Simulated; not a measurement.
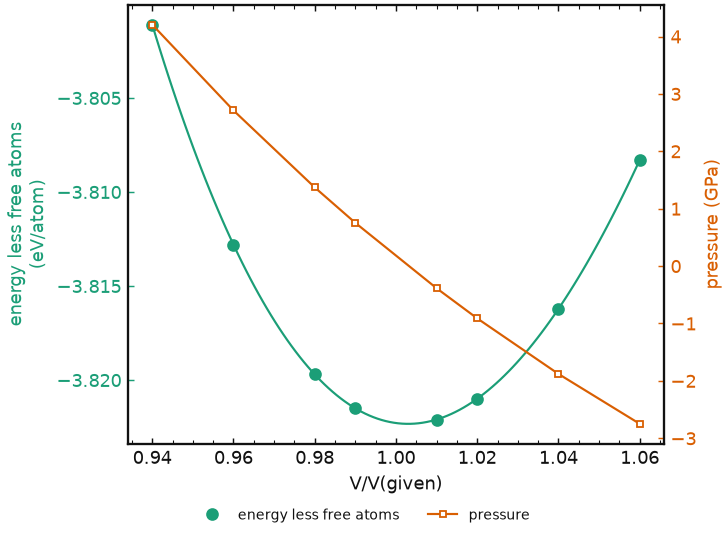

Plotted: energy less free atoms and pressure against V/V(given) for Se, space group P3_121 (No. 152).

Cell as given: a = 4.366 Å, b = 4.366 Å, c = 4.954 Å, α = 90.00°, β = 90.00°, γ = 120.00°; 3 atoms.

How it was computed, with an electronic-structure code: periodic Kohn-Sham DFT of a crystal at fixed atoms, scaled to the stated factor times the given cell; pressure positive in compression, energy less spherical unpolarised free atoms. Level: PBEsol.

```tsv
setting	value
method	all-electron LAPW
relativity	scalar
k mesh	6×6×5
occupations	Fermi–Dirac
smearing width	0.03 eV
basis error target	1 (meV/atom)
nucleus	Gaussian
```

V(given) is 27.26 Å³/atom.

**How stiff is the solid, and where is its volume at rest?**

A third-order Birch–Murnaghan fit gives V0 = 27.34 Å³/atom, B0 = 56.2 GPa and B′ = 4.3.

**What does the pressure do across the range?**

It falls from 4.207 GPa at V/V(given) 0.94 to −2.748 GPa at 1.06, and changes sign near 1.00.

Limits of the calculation: the atomic fractions, and in a volume scan the shape, are frozen while scaling, which makes layered, chain and framework solids too stiff.

The computed values:

```tsv
V/V(given)	energy less free atoms (eV/atom)	pressure (GPa)
0.94	-3.8011	4.207
0.96	-3.8128	2.712
0.98	-3.8197	1.371
0.99	-3.8215	0.753
1.01	-3.8221	-0.386
1.02	-3.8210	-0.911
1.04	-3.8162	-1.879
1.06	-3.8083	-2.748
```

Cost: 8 timed runs behind this (inputs of 3 atoms) needed 47 to 51 s of wall time each (median 48 s), on one thread of Arm Neoverse V2. Launch command: `dft run input.yaml --threads 1 --pin off --max-ram 6144MiB --backend cpu --events-out ev --progress --plain --runs-dir out`. The hosts were shared with other jobs. The program was a development build.
